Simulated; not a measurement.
Run report: LiAl₈In₁₆N₂₄, geometry relaxation (part 2 of 4)

LiAl₈In₁₆N₂₄ (defect cell, 49 atoms in the cell); DFT PBE, scalar-relativistic, plane waves, PAW, spin-polarised; cutoff 420 eV, 2×2×2 k-mesh, Gaussian smearing of 0.05 eV, collinear spins. The structure derives from a Materials Project entry.

**Log, continued**
```
SCF iter   1: F=—  HF=-103302.757358 eV  |F-HF|=—  |Δ(HF+E_count)|=         —  Δρ=5.48e-3 (↑4.30e-3 ↓5.48e-3)  dr2=9.05e-2  dr2_m=1.29e-1  M=-0.003 μB ∫|m|=0.051 μB  β_m=0.30  ethr=3.29e-4  ⟨swp⟩=4.1  Hψ=8611  notcnv=0  defer=684
preconditioner: auto → Resta (q_TF=auto, 2.454 Å⁻¹)  ε∞=4.4  [insulator: Δε(μ)=0.575 eV  Ē_g=14.647 eV  σ=0.050 eV  W_gap=0.77  n_scr=172 (ndim 8)  ℏωp=26.9 eV  f_vac=0.000  D(μ)=10.72/eV (n_scr^D=56)  ε∞_Penn≈4.4]
spin=Collinear: Resta preconditioning applied to the charge; magnetization (m = ρ↑ − ρ↓) channel mixes plain (no charge-response kernel on spin).
SCF iter   2: F=—  HF=-103302.984112 eV  |F-HF|=—  |Δ(HF+E_count)|=   2.27e-1  Δρ=4.08e-3 (↑3.19e-3 ↓4.08e-3)  dr2=4.60e-2  dr2_m=7.23e-2  M=-0.002 μB ∫|m|=0.036 μB  β_m=0.65  ethr=2.55e-5  ⟨swp⟩=2.0  Hψ=6777  notcnv=0  defer=683
SCF iter   3: F=—  HF=-103303.174526 eV  |F-HF|=—  |Δ(HF+E_count)|=   1.90e-1  Δρ=3.74e-4 (↑3.74e-4 ↓3.48e-4)  dr2=3.87e-3  dr2_m=6.89e-5  M=-0.000 μB ∫|m|=0.003 μB  β_m=0.61  ethr=1.30e-5  ⟨swp⟩=3.5  Hψ=6131  notcnv=0  defer=683
SCF iter   4: F=—  HF=-103303.177889 eV  |F-HF|=—  |Δ(HF+E_count)|=   3.36e-3  Δρ=1.32e-4 (↑1.30e-4 ↓1.32e-4)  dr2=4.04e-4  dr2_m=1.70e-5  M=-0.000 μB ∫|m|=0.002 μB  β_m=0.65  ethr=1.09e-6  ⟨swp⟩=2.0  Hψ=6068  notcnv=0  defer=683
SCF iter   5: F=—  HF=-103303.177934 eV  |F-HF|=—  |Δ(HF+E_count)|=   4.54e-5  Δρ=4.66e-5 (↑4.66e-5 ↓4.47e-5)  dr2=6.11e-5  dr2_m=1.44e-6  M=-0.000 μB ∫|m|=0.001 μB  β_m=0.75  ethr=1.14e-7  ⟨swp⟩=2.0  Hψ=6064  notcnv=0  defer=683
SCF iter   6: F=-103303.177926 eV  HF=-103303.177945 eV  |F-HF|=1.94e-5  |Δ(HF+E_count)|=   1.09e-5  Δρ=2.81e-5 (↑2.81e-5 ↓2.80e-5)  dr2=2.70e-5  dr2_m=4.67e-8  M=-0.000 μB ∫|m|=0.000 μB  ethr=1.51e-8  ⟨swp⟩=3.0  Hψ=9400  notcnv=0
the starting moments were not kept: the SCF closed with an absolute magnetisation of 2.0e-4 μB, where they sum to 2.5 μB in size (5 sites). That is at most 0.1 of that sum. Measured as dr2_m measures the in/out step, that magnetisation stands 2.1e-9 eV from none, at or under the dr2_threshold of 5.3e-5 eV: it is no larger than a step whose dr2_m would equal this threshold.
SCF 5 converged in 6 iterations: F = -103303.177926 eV  dr2 = 2.70e-5
relax step   5: F+E_penalty+E_count = -103303.17792553 eV  Δ(F+E_penalty+E_count) = -1.211e-1 eV  max|allowed force component| = 1.516e-1 eV/Å  Δτ_max = 0.2000 Å  (6 SCF iters, dr2 threshold 5.34e-5 eV, accepted)
SCF iter   1: F=—  HF=-103303.169396 eV  |F-HF|=—  |Δ(HF+E_count)|=         —  Δρ=1.52e-3 (↑1.24e-3 ↓1.52e-3)  dr2=1.08e-2  dr2_m=8.92e-3  M=-0.001 μB ∫|m|=0.016 μB  β_m=0.30  ethr=2.45e-5  ⟨swp⟩=3.0  Hψ=7505  notcnv=0  defer=683
preconditioner: auto → Resta (q_TF=auto, 2.454 Å⁻¹)  ε∞=4.4  [insulator: Δε(μ)=0.575 eV  Ē_g=14.648 eV  σ=0.050 eV  W_gap=0.76  n_scr=172 (ndim 8)  ℏωp=26.9 eV  f_vac=0.000  D(μ)=10.72/eV (n_scr^D=56)  ε∞_Penn≈4.4]
spin=Collinear: Resta preconditioning applied to the charge; magnetization (m = ρ↑ − ρ↓) channel mixes plain (no charge-response kernel on spin).
SCF iter   2: F=—  HF=-103303.178416 eV  |F-HF|=—  |Δ(HF+E_count)|=   9.02e-3  Δρ=1.10e-3 (↑8.97e-4 ↓1.10e-3)  dr2=4.62e-3  dr2_m=4.91e-3  M=-0.001 μB ∫|m|=0.012 μB  β_m=0.63  ethr=3.05e-6  ⟨swp⟩=2.0  Hψ=4224  notcnv=0  defer=683
SCF iter   3: F=—  HF=-103303.188671 eV  |F-HF|=—  |Δ(HF+E_count)|=   1.03e-2  Δρ=2.26e-4 (↑2.12e-4 ↓2.26e-4)  dr2=1.06e-3  dr2_m=1.08e-4  M=-0.000 μB ∫|m|=0.002 μB  β_m=0.58  ethr=1.30e-6  ⟨swp⟩=2.0  Hψ=5807  notcnv=0  defer=683
SCF iter   4: F=—  HF=-103303.188627 eV  |F-HF|=—  |Δ(HF+E_count)|=   4.38e-5  Δρ=4.03e-5 (↑3.83e-5 ↓4.03e-5)  dr2=3.77e-5  dr2_m=1.59e-6  M=-0.000 μB ∫|m|=0.001 μB  β_m=0.68  ethr=2.99e-7  ⟨swp⟩=2.0  Hψ=5815  notcnv=0  defer=683
SCF iter   5: F=—  HF=-103303.188685 eV  |F-HF|=—  |Δ(HF+E_count)|=   5.85e-5  Δρ=1.84e-5 (↑1.78e-5 ↓1.84e-5)  dr2=1.02e-5  dr2_m=6.84e-8  M=-0.000 μB ∫|m|=0.000 μB  β_m=0.65  ethr=1.06e-8  ⟨swp⟩=2.0  Hψ=5815  notcnv=0  defer=683
SCF iter   6: F=—  HF=-103303.188685 eV  |F-HF|=—  |Δ(HF+E_count)|=   5.65e-7  Δρ=6.81e-6 (↑6.59e-6 ↓6.81e-6)  dr2=1.21e-6  dr2_m=5.09e-8  M=-0.000 μB ∫|m|=0.000 μB  β_m=0.71  ethr=2.88e-9  ⟨swp⟩=2.0  Hψ=5199  notcnv=0  defer=683
SCF iter   7: F=—  HF=-103303.188685 eV  |F-HF|=—  |Δ(HF+E_count)|=   2.97e-7  Δρ=2.21e-6 (↑2.11e-6 ↓2.21e-6)  dr2=1.20e-7  dr2_m=5.53e-9  M=-0.000 μB ∫|m|=0.000 μB  β_m=0.84  ethr=3.40e-10  ⟨swp⟩=2.0  Hψ=5813  notcnv=0  defer=683
SCF iter   8: F=-103303.188685 eV  HF=-103303.188685 eV  |F-HF|=5.27e-8  |Δ(HF+E_count)|=   5.95e-8  Δρ=1.41e-6 (↑1.41e-6 ↓1.39e-6)  dr2=6.42e-8  dr2_m=3.65e-11  M=-0.000 μB ∫|m|=0.000 μB  ethr=2.82e-11  ⟨swp⟩=3.0  Hψ=9372  notcnv=0
the starting moments were not kept: the SCF closed with an absolute magnetisation of 1.1e-5 μB, where they sum to 2.5 μB in size (5 sites). That is at most 0.1 of that sum. Measured as dr2_m measures the in/out step, that magnetisation stands 3.5e-12 eV from none, at or under the dr2_threshold of 1.0e-7 eV: it is no larger than a step whose dr2_m would equal this threshold.
SCF 6 converged in 8 iterations: F = -103303.188685 eV  dr2 = 6.42e-8
relax step   6: F+E_penalty+E_count = -103303.18868499 eV  Δ(F+E_penalty+E_count) = -1.076e-2 eV  max|allowed force component| = 1.562e-2 eV/Å  Δτ_max = 0.0497 Å  (8 SCF iters, accepted)
```

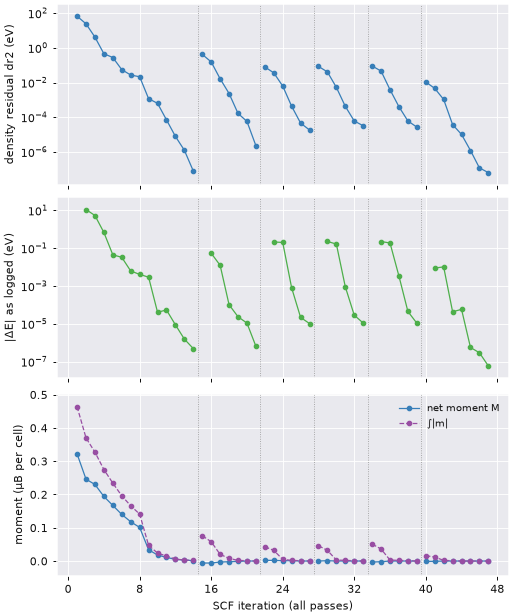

Convergence of the self-consistent field: density residual dr2, size of the energy change and magnetic moment against the SCF iteration. The dotted lines part the SCF passes of the relaxation: geometry steps, rejected trials and re-solves on a re-selected basis. The 6 passes take 6 to 14 iterations each, 47 in all. The net moment goes from 0.3 to 0.0 μB per cell, and ∫|m| falls to zero.

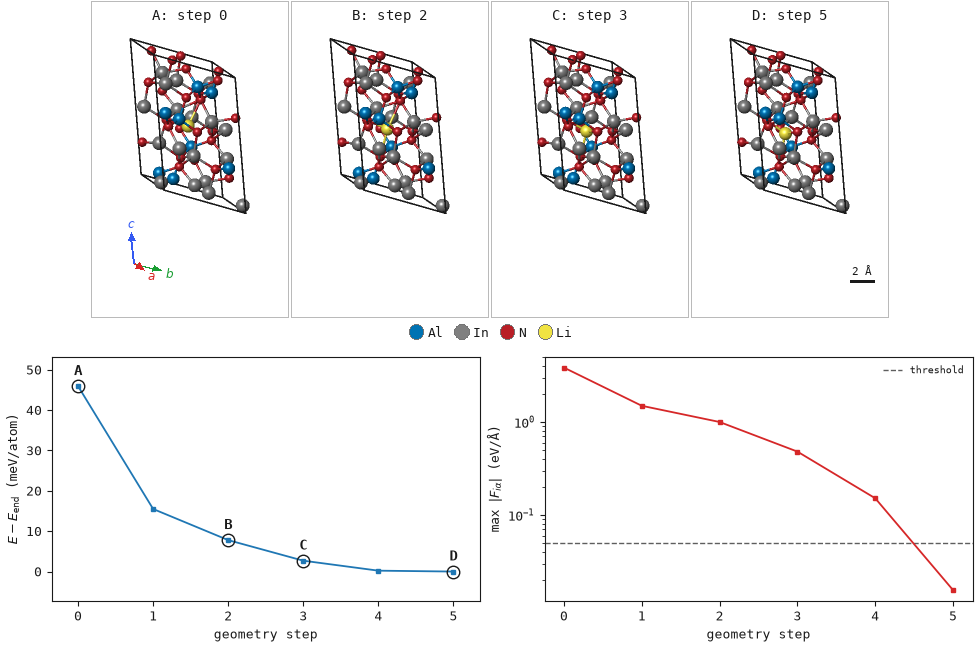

Frames of the relaxation (ball-and-stick view of the cell of the calculation (origin shifted), seen slightly off an axis) above the curves, on which the letters mark them (the first geometry is step 0 here and step 1 in the log).

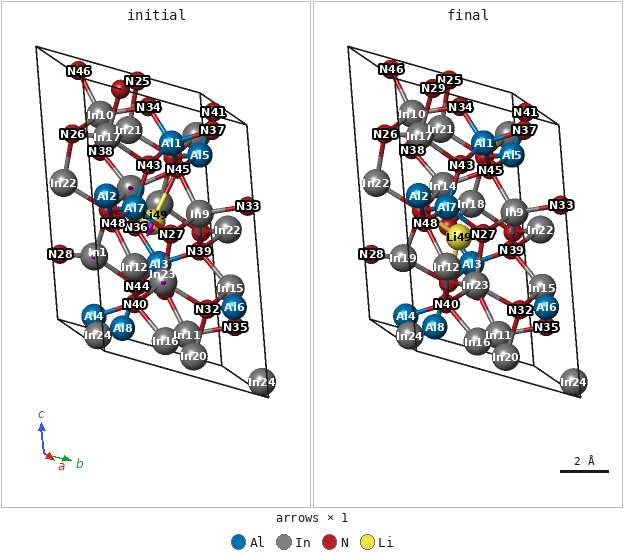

Before (left) and after (right) the relaxation, at one scale (ball-and-stick view of the cell of the calculation (origin shifted), seen slightly off an axis). The pink arrows give the displacements, at true length. The energy falls by 45.9 meV per atom in 5 geometry steps. The largest force component goes from 3.8 to 0.016 eV/Å. The largest move is that of Li49, 0.68 Å. By element the largest moves are Li 0.68 Å, In 0.16 Å, N 0.13 Å, Al 0.07 Å. The lattice vectors keep their values. Among the contacts that change: N44–Li49 2.818 → 2.073 Å, N45–Li49 2.513 → 3.174 Å, In14–N31 2.129 → 2.258 Å, In23–N27 2.125 → 2.238 Å. New near contacts form: N44–Li49 (2.82 → 2.07 Å). Among the angles that change: In9–N27–Li49 56.3° → 73.7°, In14–N31–Li49 58.2° → 73.7°, In23–N27–Li49 86.1° → 72.1°. (Atoms are counted from 1 in the order of the input.)

```
SCF converged after 8 iterations
Magnetization: -0.0000 μB (177.5000 up, 177.5000 down)
Absolute magnetization: 0.0000 μB (∫|ρ↑−ρ↓|, with the PAW one-centre terms)
Spin contamination: 0.0000 ħ² per cell (⟨S²⟩ above its minimum at these occupations)
Per-site moments (μB) at R_I (Å): [(1.6907380830938983e-8, 0.7848134734495199), (-1.6760132556039395e-8, 0.7824647310715322), (-6.218328905237413e-9, 0.7712026815004872), (8.68862719341034e-9, 0.7841853945393948), (1.8788636265678498e-8, 0.7845714678564205), (2.096803239139703e-9, 0.78000574923994), (4.415747565896703e-9, 0.7811831957083906), (7.773175915780465e-9, 0.784365620338305), (-6.93803238669685e-9, 0.877547756899682), (-1.1473939580230611e-8, 0.8983424500276725), (-4.40117773304513e-10, 0.897762948518161), (-6.030261977655353e-9, 0.8989766951489583), (-1.2023041256668974e-8, 0.898323408219483), (-7.310629813392814e-9, 0.8775596363476376), (-5.488651873612968e-9, 0.8989725221029359), (-3.1175833494944204e-10, 0.8977572647824497), (-1.3313627012947055e-8, 0.8996149643970701), (-1.1262159019746232e-8, 0.9003247327957), (4.216251353382192e-9, 0.8813996190505049), (-2.337599351387591e-9, 0.8990464163077271), (-1.33744161744199e-8, 0.8996283414154682), (-1.3229340233847137e-8, 0.9003405663983746), (6.234969542787076e-9, 0.881412552174495), (-2.577987972240028e-9, 0.8990471650999656), (-1.3192271922157405e-7, 0.7843709975118878), (-1.4603071992600363e-7, 0.7874485126131121), (-3.6245448683029525e-7, 0.7979133307984952), (-1.2750011730428878e-7, 0.78000574923994), (-1.426123247901675e-7, 0.784365620338305), (-1.5220254809681664e-7, 0.7874231247096062), (-2.762326448255206e-7, 0.7979164706994593), (-1.2601548561063113e-7, 0.7800182395576726), (3.529402846283632e-7, 0.7824647310715322), (-1.9957506081973418e-7, 0.7848202693815225), (-2.595266201523319e-7, 0.7853638679554436), (1.537125666769681e-7, 0.7891742884680828), (-2.0288566613031638e-7, 0.7848134734495199), (3.2991471863804814e-7, 0.7824720649916539), (1.5108785001313213e-7, 0.7891558742110185), (-2.580554354944276e-7, 0.7853567624171913), (-1.6982820958834244e-7, 0.7845714678564205), (-1.274609998692605e-7, 0.7888441538938717), (-1.9512372879830792e-7, 0.7811831957083906), (-4.7520054019773335e-7, 0.8050344797373553), (-7.228316875863904e-7, 0.7884687027041936), (-2.0177778286021034e-7, 0.7841853945393948), (-7.043813538130799e-8, 0.7712026815004872), (-2.2933519681055527e-7, 0.7855119941577865), (2.221211572561751e-8, 0.83083807767514)]
Free energy (F): -103303.188685 eV
Harris-Foulkes:  -103303.188685 eV  (|F-HF|=5.27e-8)
Internal energy: -103303.175313 eV  (E = F + TS)
E sigma→0 (E₀):  -103303.181999 eV
Entropy (-TS):   -0.013372 eV (-0.273 meV/atom)
Fermi energy:    11.280095 eV
--- Per-component energies (eV) ---
  E_band       = -44.254903
  E_kinetic    = 7255.305553
  E_local      = -23222.015264  (includes V_loc(G=0)·N_el)
  E_nonlocal   = 7047.805804
  E_hartree    = 8981.945135
  E_xc         = -5212.892388
  E_vxc        = -3667.568602  (∫ρ·V_xc dr)
  E_paw        = -73337.892282  (= ΣΔE_a)
  E_vpaw       = -5421.678304  (= ΣTr[D̂ρ^β])
  E_aug_tail   = 0.002642  (compensation charges beyond the density's cutoff)
  E_ewald      = -24815.434513
  E_smearing   = -0.013372  (= −TS)
  E_closure    = 0.000000  (closes the sum)
  Σ components = -103303.188685   (vs F -103303.188685, Δ=0.00e0)
--- Forces (eV/Å), atoms counted from 1 ---
  atom   1  Al    -0.00014621    -0.00118026    -0.00194526
  atom   2  Al     0.00018513    -0.00469202     0.00027481
  atom   3  Al    -0.00029927    -0.00525357    -0.00799400
  atom   4  Al    -0.00027984     0.00532586    -0.00012625
  atom   5  Al     0.00058443     0.00091383     0.00089156
  atom   6  Al    -0.00046177    -0.00269736    -0.00240878
  atom   7  Al    -0.00014489    -0.00618296     0.01124930
  atom   8  Al     0.00009857     0.00755280    -0.00483294
  atom   9  In    -0.00238632    -0.00142468     0.00359701
  atom  10  In     0.00060454    -0.00144255     0.00131014
  atom  11  In     0.00176290     0.00145828    -0.00291331
  atom  12  In    -0.00356470     0.00233858     0.00134673
  atom  13  In     0.00021414    -0.00147995     0.00108819
  atom  14  In     0.00212283    -0.00179037     0.00249691
  atom  15  In     0.00260642     0.00208965     0.00137382
  atom  16  In    -0.00141866     0.00116746    -0.00239489
  atom  17  In     0.00276092    -0.00537474     0.00269938
  atom  18  In    -0.00200148    -0.00096318     0.00000157
  atom  19  In    -0.00394385    -0.00280668    -0.00395747
  atom  20  In     0.00303102     0.00959447    -0.00051857
  atom  21  In    -0.00356670    -0.00468708     0.00226187
  atom  22  In     0.00295252    -0.00077378    -0.00034776
  atom  23  In     0.00404937    -0.00323526    -0.00442519
  atom  24  In    -0.00264705     0.00938267    -0.00020772
  atom  25  N     -0.00153220    -0.00680626     0.00357153
  atom  26  N      0.00148831    -0.00137582    -0.00361888
  atom  27  N     -0.00047651     0.01350231    -0.00211401
  atom  28  N     -0.00294019    -0.00513434    -0.00223791
  atom  29  N      0.00164961    -0.00695405     0.00368295
  atom  30  N     -0.00194984    -0.00137141    -0.00367522
  atom  31  N      0.00006438     0.01403500    -0.00177421
  atom  32  N      0.00287618    -0.00506513    -0.00249664
  atom  33  N      0.00098642     0.00096156    -0.00293873
  atom  34  N     -0.00017691     0.00220349     0.00124388
  atom  35  N     -0.00558978    -0.00059055     0.00310298
  atom  36  N      0.00244833    -0.00022851    -0.00312894
  atom  37  N      0.00027751     0.00250231     0.00175416
  atom  38  N     -0.00090245     0.00079378    -0.00218675
  atom  39  N     -0.00217950    -0.00066176    -0.00362768
  atom  40  N      0.00562959    -0.00022944     0.00283053
  atom  41  N     -0.00041728    -0.00373626     0.00281099
  atom  42  N      0.00013009     0.00412844     0.00164074
  atom  43  N     -0.00009220    -0.00011556    -0.00307733
  atom  44  N     -0.00001569    -0.00527453     0.00073160
  atom  45  N     -0.00002230     0.00807312    -0.00682380
  atom  46  N     -0.00027914    -0.00256448     0.00375102
  atom  47  N      0.00002280    -0.00049179    -0.00090022
  atom  48  N      0.00068061     0.00803790     0.00140919
  atom  49  Li     0.00020539    -0.00946867     0.01562533
  max |Σ_I F_I| component: 7.37e-5 eV/Å
```

Time and hardware: the run behind this (49 atoms in its input) took 2.3 min of wall time on 4 threads of Intel Xeon 6975P-C (Granite Rapids), with a peak memory of 4.3 GiB. The command was `dft run input.yaml --threads 4 --pin off --max-ram 10240MiB --backend cpu --events-out ev --progress --plain --runs-dir out`. The host was shared, and the program was a development build.
